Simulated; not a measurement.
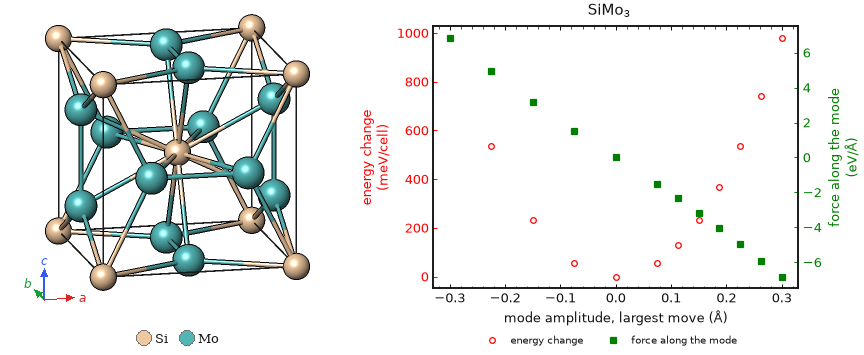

The figure shows the energy change and force along the mode against mode amplitude for SiMo₃, space group Pm-3n (No. 223). The cell is drawn beside the plot.

Structure:
```yaml
crystal:
  lattice:
    - [4.90645, 0.00000, 0.00000]
    - [0.00000, 4.90645, 0.00000]
    - [0.00000, 0.00000, 4.90645]
  atoms:
    - { symbol: Si, position: [0.00000, 0.00000, 0.00000] }
    - { symbol: Si, position: [0.50000, 0.50000, 0.50000] }
    - { symbol: Mo, position: [0.25000, 0.00000, 0.50000] }
    - { symbol: Mo, position: [0.50000, 0.75000, 0.00000] }
    - { symbol: Mo, position: [0.75000, 0.00000, 0.50000] }
    - { symbol: Mo, position: [0.50000, 0.25000, 0.00000] }
    - { symbol: Mo, position: [0.00000, 0.50000, 0.75000] }
    - { symbol: Mo, position: [0.00000, 0.50000, 0.25000] }
```

Displacement pattern for amplitude 1 (x, y, z for each atom, in the order of the cell):
| atom | x | y | z |
| --- | --- | --- | --- |
| Si1 | 0.00 | −0.31 | 0.00 |
| Si2 | 0.00 | −0.31 | 0.00 |
| Mo3 | 0.00 | −0.45 | 0.00 |
| Mo4 | 0.00 | 1.00 | 0.00 |
| Mo5 | 0.00 | −0.45 | 0.00 |
| Mo6 | 0.00 | 1.00 | 0.00 |
| Mo7 | 0.00 | −0.45 | 0.00 |
| Mo8 | 0.00 | −0.45 | 0.00 |

Computed with an electronic-structure code: a normal mode of the cell frozen into a crystal at growing amplitude, by plane-wave density functional theory with PAW datasets, free energies less that of the undisturbed cell; scalar-relativistic. Level: PBE, no spin polarisation.

- wave cutoff: 420 eV
- k mesh: 8×8×8
- occupations: Gaussian
- smearing width: 0.15 eV
- k shift: (0, 0, 0) (mesh steps)
- start: relaxed

The points at mode amplitude −0.225, −0.075, 0.15 and 0.3 follow from computed ones by symmetry.

**Is the given structure stable along this path?**

Yes: the energy rises on both sides of the starting structure, which is therefore a minimum along this path.

**How does the force along the mode vary with mode amplitude?**

It falls from 6.8 eV/Å at mode amplitude −0.3000 Å to −6.8 eV/Å at 0.3000 Å, and changes sign near 0.000 Å.

Time and hardware: 8 of the runs behind this (PBE single point; inputs of 8 atoms) needed 17 to 71 s of wall time each (median 53 s), on 2 threads of AMD EPYC (Zen 3) or AMD EPYC 7571. Launch command: `dft run input.yaml --threads 2 --pin off --max-ram 5120MiB --backend cpu --events-out ev --progress --plain --runs-dir out`. The hosts were shared with other jobs. The program was a development build.
